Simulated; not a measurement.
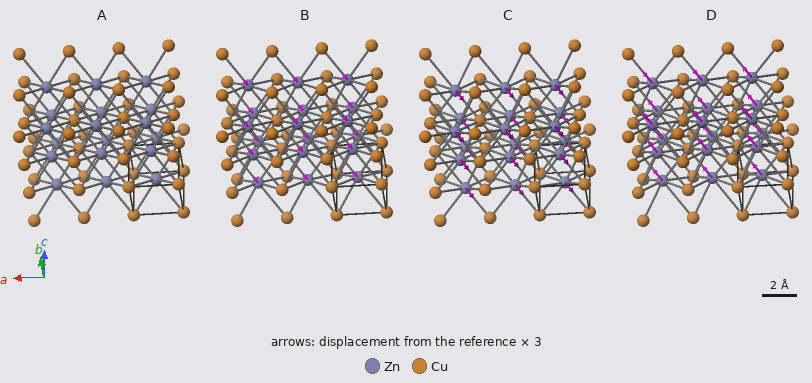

Energy scan for a crystal of ZnCu (Pm-3m), in which the whole Zn sublattice is shifted rigidly, towards the nearest copy of atom 2 (Cu) at 2.550 Å, all else fixed. A ball-and-stick model of the cell of the calculation, repeated 3 × 3 × 2 with one cell outlined, seen from a free direction. Purple arrows: displacements from the reference.

Theory: DFT PBEsol, scalar-relativistic, plane waves, PAW. Set-up: plane-wave cutoff 420 eV; k-point mesh 16 × 16 × 16; occupations gaussian; smearing width 0.15 eV; no spin polarisation. Energies (free energies at the smearing named) are counted from the cell as listed in its source, which wasn't relaxed.

Rank the frames from lowest to highest energy.

Lowest first: A (the displacement 0.00 Å, 0.0 meV/cell), B (the displacement −0.15 Å, 51.4 meV/cell), C (the displacement 0.2625 Å, 167.8 meV/cell), D (the displacement −0.30 Å, 225.8 meV/cell). Over the whole scan: the lowest computed point lies at the displacement 0.00 Å (0.0 meV/cell). A fit over the points gives a curvature at zero of about 4.5 eV/Å² per cell. The well is symmetric. At the highest point the shortest interatomic distance is 2.25 Å, against 2.55 Å in the reference. The distortion takes the space group from Pm-3m to R3m.

Timing: 9 of the runs behind this (PBEsol single point; inputs of 2 atoms) took 9.9 to 30 s of wall time each (median 21 s), on one thread of Arm Neoverse N1 or Arm Neoverse V1. Launch command of the longest: `dft run input.yaml --threads 1 --pin off --max-ram 2560MiB --backend cpu --events-out ev --progress --plain --runs-dir out`. The hosts were shared, and the program was a development build.
